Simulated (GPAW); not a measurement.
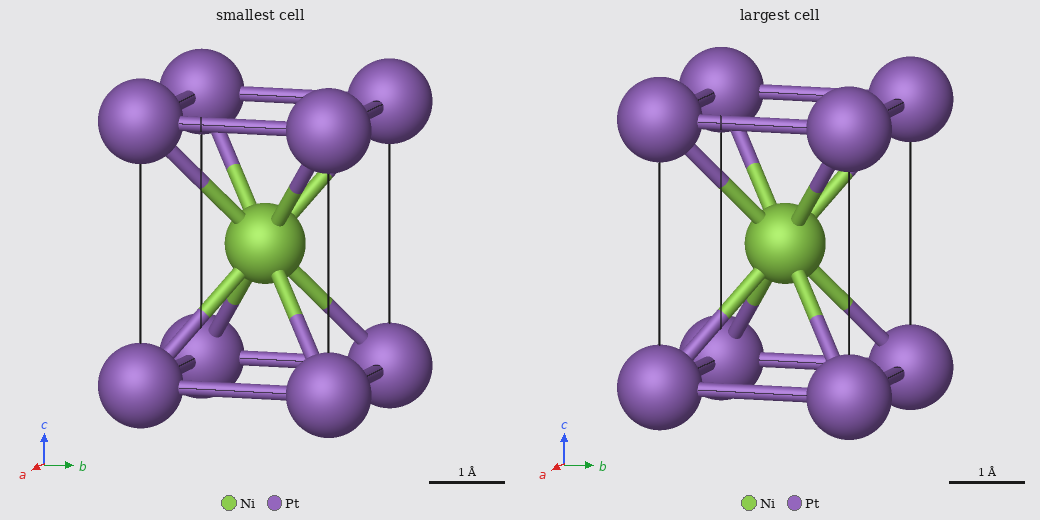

NiPt, CuAu (L1₀) type, space group P4/mmm (No. 123), relaxed (cell and atoms, zero pressure) with five choices of dispersion term on top of PBEsol; the smallest and the largest of the relaxed conventional cells are drawn to one scale (sticks follow a distance rule). The start was a structure listed in the Materials Project. It needn't be the stable form of this composition.

Alike in all runs: GPAW 26.7.0; functional PBEsol; potentials PAW data sets generated in the run's folder for this functional; cutoff 600 eV; k mesh 7 × 7 × 5 on the run's cell of 2 atoms; occupations fermi-dirac, width 0.05 eV; collinear spin, ferromagnetic start; no spin-orbit coupling. All runs are metallic.

| level | volume (Å³/atom) | a (Å) | c (Å) | moment (μB/atom) |
| --- | --- | --- | --- | --- |
| D3(BJ) | ? | ? | ? | ? |
| none | 12.92 | 2.666 | 3.634 | 0.49 |
| D3 | 12.59 | 2.644 | 3.601 | 0.46 |
| D4 | 12.73 | 2.657 | 3.608 | 0.47 |
| D3(BJ)-ATM | 12.67 | 2.653 | 3.601 | 0.46 |

Question: Fill in the row of D3(BJ).

Answer: Volume 12.56 Å³/atom; a 2.647 Å; c 3.586 Å; moment 0.45 μB/atom. That is the smallest volume of all.

Question: Order the levels by the relaxed volume, smallest first.

Answer: D3(BJ) (12.56 Å³/atom), D3 (12.59 Å³/atom), D3(BJ)-ATM (12.67 Å³/atom), D4 (12.73 Å³/atom), none (12.92 Å³/atom). Rows within a few tenths of a per cent can't be told apart.

Caveat: each step starts from the last one's moments, so a moment once lost doesn't come back; the grids may change between steps; pairwise dispersion terms can overbind metals strongly; spin-orbit coupling is left out, which matters for Pt, if less for volumes and forces than for levels.

Run times: 5 timed runs behind this (inputs of 2 atoms) took 2 to 3.1 min of wall time each (median 3 min), on one thread of Intel Xeon Platinum 8375C (Ice Lake). For example: PBEsol cell relaxation, 2 min; PBEsol+D4 cell relaxation, 2.9 min; PBEsol+D3(BJ) cell relaxation, 3 min; PBEsol+D3 cell relaxation, 3.1 min. This isn't a like-for-like benchmark. The hosts were shared with other jobs, which can slow a run.
